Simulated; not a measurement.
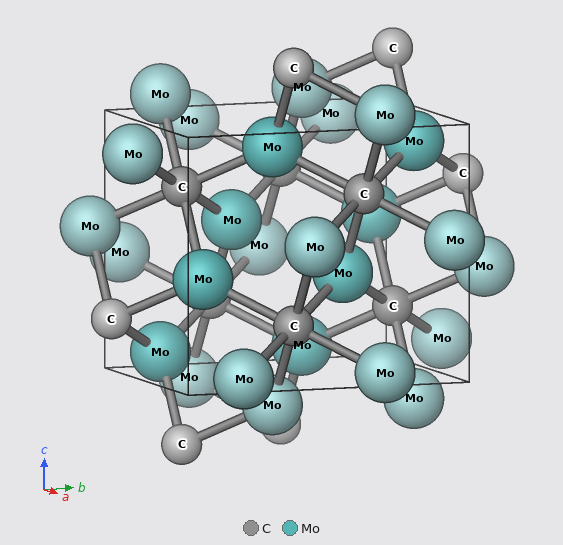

Ball-and-stick representation of a periodic structure, projected slightly off an axis. The frame is the conventional unit cell; atoms at its boundary are shown with their periodic copies. Bonds that leave the box are completed with the atoms at their other ends, in fainter colours.

Unit-cell dimensions: a = 4.79 Å, b = 6.10 Å, c = 5.27 Å, α = 90.00°, β = 90.00°, γ = 90.00°.

The bonds drawn are C–Mo up to 2.67 Å (cut-off distances).

**Determine the stoichiometry.**

Mo₂C. The cell holds 8 Mo, 4 C, counting shared atoms by their share.

**What space-group symmetry does the structure have?**

Pbcn (No. 60), with C on 4c and Mo on 8d.

**Describe the environment of the C atoms.**

Six Mo in an octahedral arrangement at about 2.1 Å.

**What does the coordination shell of Mo look like?**

Each Mo has three C at about 2.1 Å. Not all metal-metal contacts are counted.

**What is the topology of the bonding, in broad terms?**

The bonds build a three-dimensional framework.

The picture shows a structure as deposited in the Crystallography Open Database, scaled to 103.7 % of the listed volume; the geometry isn't optimised. It was run through an electronic-structure code as a DFT input.

At this level of theory the cell isn't at rest (stretched, at -7 GPa), so its distances can differ from those at equilibrium, the more so the softer the solid.

The run behind this (12 atoms in its input) took 4.5 min of wall time on one thread of Intel Xeon Platinum 8488C (Sapphire Rapids). Command: `dft run input.yaml --threads 1 --pin off --max-ram 2560MiB --backend cpu --events-out ev --progress --plain --runs-dir out`. The host was shared, and the program was a development build.
